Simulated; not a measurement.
# Run report: Co3Si, single-point calculation (part 2 of 2)

Continued. System: Co3Si (P6₃/mmc, 8 atoms in the cell). Method: DFT r2SCAN, scalar-relativistic, plane waves, PAW, spin-polarised; cutoff 500 eV, 6×6×4 k-mesh, Gaussian smearing of 0.1 eV, collinear spins. The structure derives from a Materials Project entry. It belongs to a series of runs on one base structure; here: structure listed in a database for this formula (P6_3/mmc, No. 194).

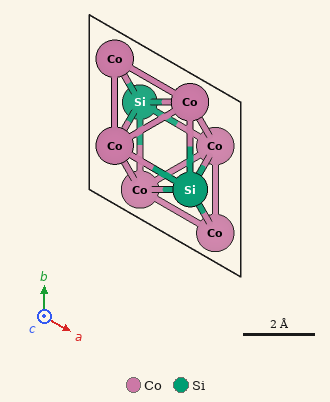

Fig. 1: The input geometry (ball-and-stick view of the cell of the calculation, along the c axis). An atom can appear more than once, as a periodic image.

## Output, continued
```
--- Forces (eV/Å), atoms counted from 1 ---
  atom   1  Co     0.00000000     0.26231583    -0.00000000
  atom   2  Co    -0.22717218    -0.13115792     0.00000000
  atom   3  Co     0.22717218    -0.13115792     0.00000000
  atom   4  Co    -0.00000000    -0.26231583     0.00000000
  atom   5  Co     0.22717218     0.13115792    -0.00000000
  atom   6  Co    -0.22717218     0.13115792     0.00000000
  atom   7  Si     0.00000000     0.00000000    -0.00000000
  atom   8  Si    -0.00000000    -0.00000000     0.00000000
  max |Σ_I F_I| component: 1.23e-16 eV/Å
--- Stress (GPa, compression-positive) ---
       -4.721060      -0.000000       0.000000
       -0.000000      -4.721060       0.000000
        0.000000       0.000000       3.466437
  P = ⅓ Tr σ = -1.9919 GPa (-19.919 kbar)
--- Band table (eV; the first three rows and the last of 42) ---
  k-point 0 ↑: bands = ["-81.6634", "-81.6261", "-81.6261", "-81.6212", "-81.6055", "-81.6055", "-43.8014", "-43.7134", "-43.7134", "-43.6756", "-43.6179", "-43.5959", "-43.5959", "-43.5589", "-43.4789", "-43.4789", "-43.4461", "-43.4461", "-43.2298", "-43.2298", "-43.1749", "-43.1722", "-43.1722", "-43.0837", "5.4498", "9.3311", "12.1503", "12.7412", "12.7412", "12.8448", "12.8448", "13.0005", "13.0396", "13.4869", "13.4869", "13.7332", "13.7332", "13.9368", "14.8133", "14.8815", "14.8815", "14.9780", "15.2760", "15.2760", "15.3401", "16.0377", "16.0377", "16.2000", "16.2000", "16.2389", "16.2389", "16.3196", "16.3196", "17.0400", "17.1915", "17.1952", "17.3644", "17.9825", "17.9825", "18.0497", "19.1509", "19.1509", "21.1083", "22.1726", "24.7302", "24.7302", "25.7930", "25.7930", "26.2956", "26.7954", "26.7954", "27.2580", "28.9025", "28.9076", "28.9076", "30.5757", "30.5757"]
  k-point 1 ↑: bands = ["-81.6572", "-81.6274", "-81.6230", "-81.6230", "-81.6085", "-81.6085", "-43.7748", "-43.7048", "-43.7048", "-43.6815", "-43.6248", "-43.6248", "-43.6178", "-43.5805", "-43.4681", "-43.4681", "-43.4476", "-43.4476", "-43.2161", "-43.2161", "-43.1750", "-43.1750", "-43.1616", "-43.0971", "6.0318", "8.9431", "12.1321", "12.2441", "12.8295", "12.8295", "12.9608", "12.9608", "12.9681", "13.7163", "13.7163", "13.8716", "13.8716", "14.0127", "14.6285", "15.1011", "15.1020", "15.1020", "15.4715", "15.4715", "15.8143", "15.8414", "15.8414", "15.9199", "15.9199", "16.3245", "16.3245", "16.4453", "16.4453", "16.6543", "16.7445", "17.2465", "17.3449", "17.4870", "17.4870", "17.9147", "18.6648", "18.6648", "21.0839", "23.2222", "23.4976", "23.4976", "24.0027", "24.0027", "24.9459", "28.1775", "28.1775", "28.9998", "31.6393", "31.6393", "32.4722", "32.8375", "32.8375"]
  k-point 2 ↑: bands = ["-81.6423", "-81.6423", "-81.6158", "-81.6158", "-81.6158", "-81.6158", "-43.7169", "-43.7169", "-43.6737", "-43.6737", "-43.6737", "-43.6737", "-43.6109", "-43.6109", "-43.4543", "-43.4543", "-43.4543", "-43.4543", "-43.1902", "-43.1902", "-43.1902", "-43.1902", "-43.1294", "-43.1294", "7.5436", "7.5436", "11.6043", "11.6043", "12.9446", "12.9446", "12.9446", "12.9446", "14.0801", "14.0801", "14.1447", "14.1447", "14.1447", "14.1447", "14.7081", "14.7081", "15.3458", "15.3458", "15.3458", "15.3458", "15.8491", "15.8491", "15.8491", "15.8491", "15.8607", "15.8607", "16.4340", "16.4340", "16.4340", "16.4340", "17.2969", "17.2969", "17.4156", "17.4156", "17.4156", "17.4156", "17.4457", "17.4457", "21.4478", "21.4478", "22.9633", "22.9633", "22.9633", "22.9633", "29.3243", "29.3243", "30.8292", "30.8292", "30.8292", "30.8292", "33.3975", "33.3975", "34.6460"]
  k-point 20 ↓: bands = ["-79.4052", "-79.4052", "-79.4029", "-79.4029", "-79.3895", "-79.3895", "-41.3857", "-41.3857", "-41.3678", "-41.3678", "-41.3442", "-41.3442", "-41.2588", "-41.2588", "-41.2563", "-41.2563", "-41.2136", "-41.2136", "-41.1966", "-41.1966", "-41.1726", "-41.1726", "-41.1437", "-41.1437", "8.4910", "8.4910", "10.6947", "10.6947", "11.9759", "11.9759", "14.4381", "14.4381", "14.4623", "14.4623", "15.5647", "15.5647", "15.5810", "15.5810", "16.0572", "16.0572", "16.4145", "16.4145", "16.8042", "16.8042", "17.0140", "17.0140", "17.5801", "17.5801", "17.8417", "17.8417", "18.1462", "18.1462", "18.4928", "18.4928", "18.7885", "18.7885", "18.9597", "18.9597", "19.0256", "19.0256", "21.4545", "21.4545", "23.2767", "23.2767", "24.0341", "24.0341", "27.4542", "27.4542", "27.9060", "27.9060", "29.7681", "29.7681", "30.2904", "30.2904", "31.7821", "31.7821", "31.8516"]
--- Löwdin populations: 8 sites ---
  site symbol       q [e]    m [muB]
     0     Co     16.6036     1.3941
     1     Co     16.6036     1.3941
     2     Co     16.6036     1.3941
     3     Co     16.6036     1.3941
     4     Co     16.6036     1.3941
     5     Co     16.6036     1.3941
     6     Si      4.5237    -0.1449
     7     Si      4.5237    -0.1449
  spilling = 0.012098 (of n_electrons = 110.000000)
```

## File populations.tsv
```
# site	symbol	l	j	q_up	q_dn
# orbitals = lowdin
# n_electrons = 110.000000
# spilling = 0.012098
0	Co	0_3S	-	0.989482	0.989973
0	Co	0_4S	-	0.354310	0.370776
0	Co	1_3P	-	2.997936	2.998016
0	Co	2_3D	-	4.657116	3.246018
1	Co	0_3S	-	0.989482	0.989973
1	Co	0_4S	-	0.354310	0.370776
1	Co	1_3P	-	2.997936	2.998016
1	Co	2_3D	-	4.657116	3.246018
2	Co	0_3S	-	0.989482	0.989973
2	Co	0_4S	-	0.354310	0.370776
2	Co	1_3P	-	2.997936	2.998016
2	Co	2_3D	-	4.657116	3.246018
3	Co	0_3S	-	0.989482	0.989973
3	Co	0_4S	-	0.354310	0.370776
3	Co	1_3P	-	2.997936	2.998016
3	Co	2_3D	-	4.657116	3.246018
4	Co	0_3S	-	0.989482	0.989973
4	Co	0_4S	-	0.354310	0.370776
4	Co	1_3P	-	2.997936	2.998016
4	Co	2_3D	-	4.657116	3.246018
5	Co	0_3S	-	0.989482	0.989973
5	Co	0_4S	-	0.354310	0.370776
5	Co	1_3P	-	2.997936	2.998016
5	Co	2_3D	-	4.657116	3.246018
6	Si	0_3S	-	0.680800	0.682750
6	Si	1_3P	-	1.508624	1.651552
7	Si	0_3S	-	0.680800	0.682750
7	Si	1_3P	-	1.508624	1.651552
```

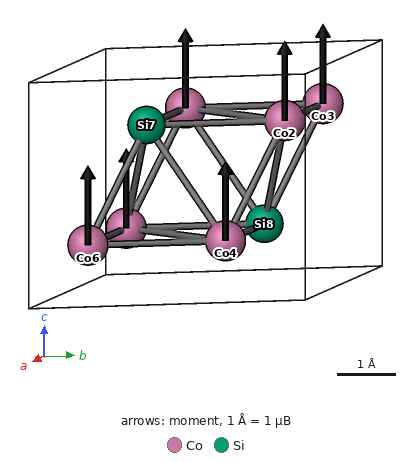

Fig. 2: Magnetic moments of the sites as black arrows (ball-and-stick view of the cell of the calculation, seen slightly off an axis; atoms are numbered from 1 in the order of the input); small moments hardly show. The run is collinear, so the axis drawn is arbitrary. Site moments: all 6 Co atoms (1.41 μB); Si7, Si8 (−0.08 μB). They are counted near the atoms and needn't add up to the moment of the cell.

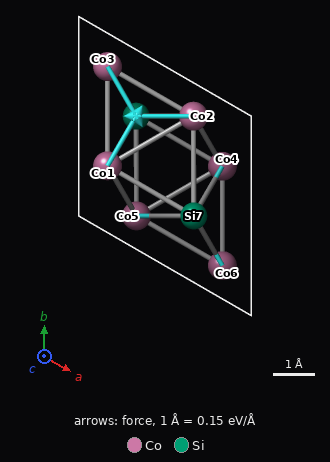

Fig. 3: Forces on the atoms as teal arrows (ball-and-stick view of the cell of the calculation, along the c axis; atoms are numbered from 1 in the order of the input). The largest act on all 6 Co atoms (0.26 eV/Å). The geometry is not a stationary point of this energy.

This output came from the following input.

## Input
```yaml
crystal:
  lattice:
    - [4.976470242, 0.0, 0.0]
    - [-2.488235121, 4.3097496507, 0.0]
    - [0.0, 0.0, 3.972794]
  atoms:
    - { symbol: Co, position: [0.167472, 0.334944, 0.75], spin: 3.0 }
    - { symbol: Co, position: [0.665056, 0.832528, 0.75], spin: 3.0 }
    - { symbol: Co, position: [0.167472, 0.832528, 0.75], spin: 3.0 }
    - { symbol: Co, position: [0.832528, 0.665056, 0.25], spin: 3.0 }
    - { symbol: Co, position: [0.334944, 0.167472, 0.25], spin: 3.0 }
    - { symbol: Co, position: [0.832528, 0.167472, 0.25], spin: 3.0 }
    - { symbol: Si, position: [0.66666667, 0.33333333, 0.75] }
    - { symbol: Si, position: [0.33333333, 0.66666667, 0.25] }
basis:
  ecutwfc: 500
kpoints:
  mp_grid: { grid: [6, 6, 4] }
hamiltonian:
  xc: r2scan
scf:
  occupations: { method: gaussian, width: 0.1 }
  lower_state_search: "off"
output:
  forces: true
  stress: true
  eigenvalues: true
  populations: true
magnetization:
  spin_polarized: true
```

Command:
```bash
dft run input.yaml --threads 1 --pin off --max-ram 3072MiB --backend cpu --events-out ev --progress --plain --runs-dir out
```

## Key numbers

```json
{"quantity": "outcome", "value": "converged"}
{"quantity": "space group (tolerance 0.01 Å)", "value": "P6₃/mmc (194)"}
{"quantity": "electrons treated", "value": "110"}
{"quantity": "free energy", "value": "−32068.5582 eV"}
{"quantity": "Fermi energy", "value": "18.201 eV"}
{"quantity": "gap on the k-point mesh", "value": "none (metallic)"}
{"quantity": "net moment of the cell", "value": "7.77 μB"}
{"quantity": "integrated absolute moment", "value": "9.29 μB"}
{"quantity": "pressure", "value": "−1.99 GPa"}
{"quantity": "largest force (length of the vector)", "value": "0.262 eV/Å"}
{"quantity": "hardware", "value": "1 thread of Intel Xeon @ 2.50GHz (Skylake/Cascade Lake), 64 GiB of memory available, shared host"}
{"quantity": "wall time", "value": "96 s"}
{"quantity": "peak memory", "value": "0.78 GiB"}
```

The electronic state found may not be the lowest one. The program warns: the state was not tested for a lower one.
